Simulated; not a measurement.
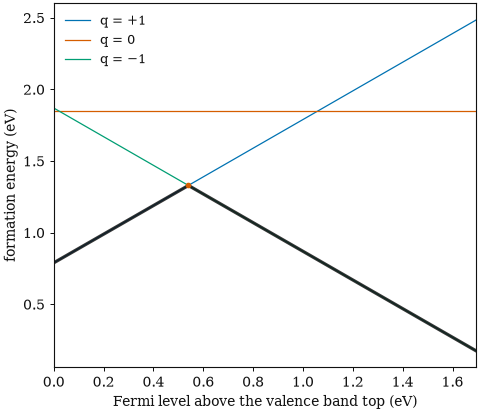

Computed with an electronic-structure code: charge states of a point defect in a periodic supercell, each relaxed, energies over the elements' standard states with the Fermi level at the host's valence band top, point-charge and potential alignment terms added, no band filling term, levels over that top; plane waves with PAW datasets; energies extrapolated to zero smearing. Level: PBE, allowed.

host atoms in supercell 36; wave cutoff 420 eV; k mesh 2×2×2; occupations Gaussian; smearing width 0.01 eV; k shift (0.5, 0.5, 0.5) (mesh steps); start displacement 0.06 Å; defect kind interstitial; removed element none; added element H; defect place (0, 0, 0.4286) (fraction of the host cell vector); host gap 1.695 eV; static dielectric xx yy zz (11.25, 11.25, 12.03).

Cell as given: a = 4.042 Å, b = 4.042 Å, c = 6.641 Å, α = 90.00°, β = 90.00°, γ = 120.00°; 4 atoms.

Caption: Formation energy of each charge state against the Fermi level for interstitial (added H) in AlAs. The thick line follows the lowest charge state; the axis spans the host's computed gap.

The stable charge changes at 0.54 eV (+1/−1) above the valence band top. Of the charges run, the lowest is +1 at the valence band top, −1 at mid-gap and −1 at the conduction band bottom, 1.70 eV higher. Charge 0 is never the lowest although its neighbours on both sides are, a negative-U behaviour. With the Fermi level at mid-gap the formation energy is 1.0 eV against the elements' standard states.

Keep in mind: a crossing between the sampled k points may be missed; charged cell in a neutralising background; coarse k mesh; random start near the defect, other minima possible; small supercell.

Wall times: PBE single point (36 atoms), 5.8 s on 4 threads of Intel Xeon 6975P-C (Granite Rapids); PBE relaxation (3 runs, 37 atoms), 4.2 to 10 min each on 4 threads of Arm Neoverse V2. Launch command: `dft run input.yaml --threads 4 --pin off --max-ram 10240MiB --backend cpu --events-out ev --progress --plain --runs-dir out`. This isn't a like-for-like benchmark. The machines were shared, so the times are rough. The program was a development build.
